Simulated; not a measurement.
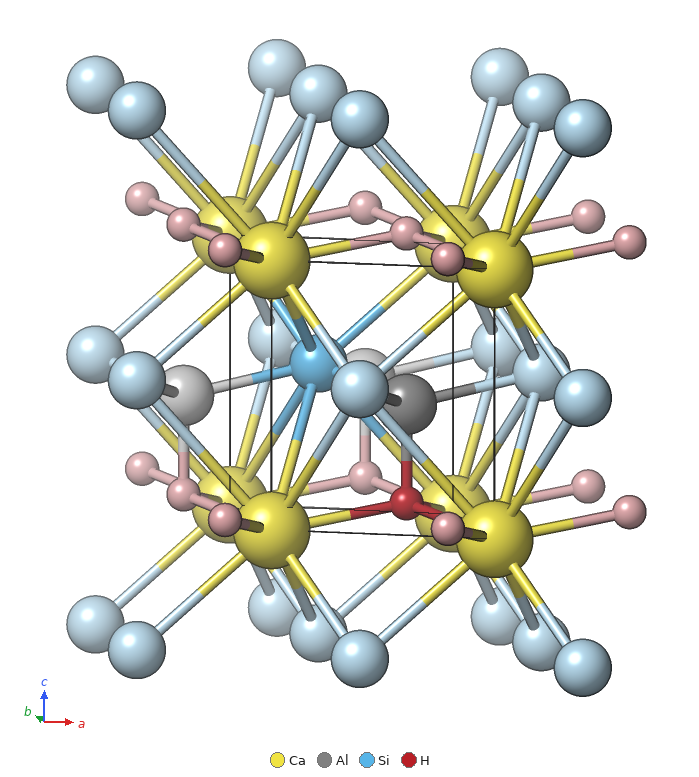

We look at a ball-and-stick model of the crystal slightly off an axis. The edges of the conventional unit cell are marked. Neighbours across the faces are drawn wherever a bond reaches them, in fainter colours.

CaAlSiH, space group P3m1 (No. 156), a = 4.128 Å, b = 4.128 Å, c = 4.724 Å, α = 90.00°, β = 90.00°, γ = 120.00°. It goes back to a structure listed in the Materials Project. Earlier steps of the study may have refined or changed the cell and positions. The program was used for an electronic-structure calculation on it.

This one geometry was computed with an electronic-structure code (DFT, plane waves, PAW) at six levels of theory: r2SCAN, r2SCAN0, LDA, LC-wPBE, PBE and PBE0. It was relaxed beforehand with r2SCAN.

Which level gives the highest pressure at this volume, and what does that say about its equilibrium volume?

Answer. Highest: PBE (0.5 GPa), which points to the largest equilibrium volume. Lowest, with the smallest volume: LDA (-3.1 GPa). Levels within 0.5 GPa of each other can't be told apart.

How does the band gap change with the level of theory?

Answer. LDA: a gap of 0.26 eV, indirect; PBE: a gap of 0.41 eV, indirect; r2SCAN: a gap of 0.63 eV, indirect; PBE0: a gap of 1.50 eV, indirect; r2SCAN0: a gap of 1.65 eV, indirect; LC-wPBE: a gap of 4.79 eV, indirect.

Collect the results in a table.

Answer.
| level | cutoff (eV) | k-mesh of the run's cell | gap (eV) | pressure (GPa) |
| --- | --- | --- | --- | --- |
| r2SCAN | 500 | 12×12×6 | 0.63 | 0.0 |
| r2SCAN0 | 500 | 6×6×4 | 1.65 | -0.3 |
| LDA | 420 | 12×12×6 | 0.26 | -3.1 |
| LC-wPBE | 420 | 6×6×4 | 4.79 | -1.1 |
| PBE | 420 | 12×12×6 | 0.41 | 0.5 |
| PBE0 | 420 | 6×6×4 | 1.50 | -0.1 |

Gaps are taken on the k-mesh, the band path or extra points of each run.

Wall-clock times with 4 atoms in the input: LDA single point, 11 s; PBE band structure, 13 s; r2SCAN single point, 29 s; LC-wPBE single point, 97 s; PBE0 single point, 1.9 min; r2SCAN0 single point, 3.2 min. They ran on 2 threads of Arm Neoverse N1. Launch command: `dft run input.yaml --threads 2 --pin off --max-ram 2211MiB --backend cpu --events-out ev --progress --plain --runs-dir out`. This isn't a like-for-like benchmark. The hosts were shared, and the program was a development build.
